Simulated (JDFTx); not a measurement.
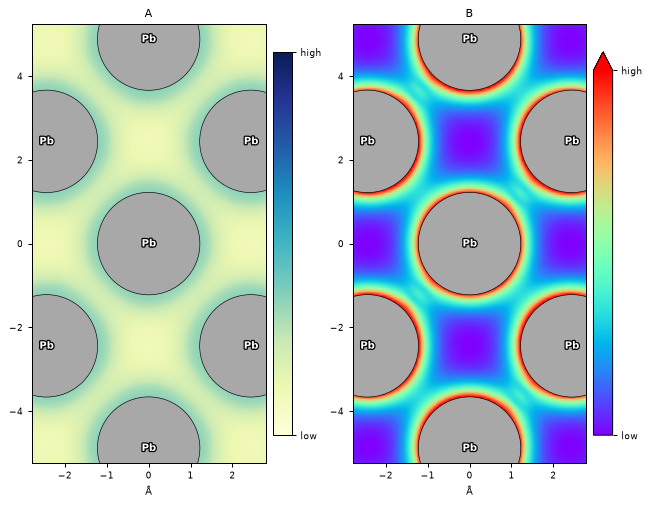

Pb: 2 fields on the (100) plane of the conventional cell, with unlabelled colour scales. Grey discs cover the atomic cores.

Space group Fm-3m.

All numbers below come from Kohn-Sham DFT of a periodic cell, PBEsol, PseudoDojo-SR-PBEsol-0.4.1-standard (JDFTx).

### Match the panels to the quantities (electron localisation function and valence pseudo-density).

Panel A: electron localisation function. Panel B: valence pseudo-density. From the grid: Pb–Pb (3.45 Å): ρ is about 0.13 e/Å³ halfway; the ELF is about 0.20 at the midpoint; no shared electron pair shows on this line.

A run of the PBEsol equation of state behind this took 14 s of wall time on one thread of Arm Neoverse V1. The command was `jdftx -c 1 -i Pb.in -o Pb.out`. The host was shared with other jobs, which can slow a run.
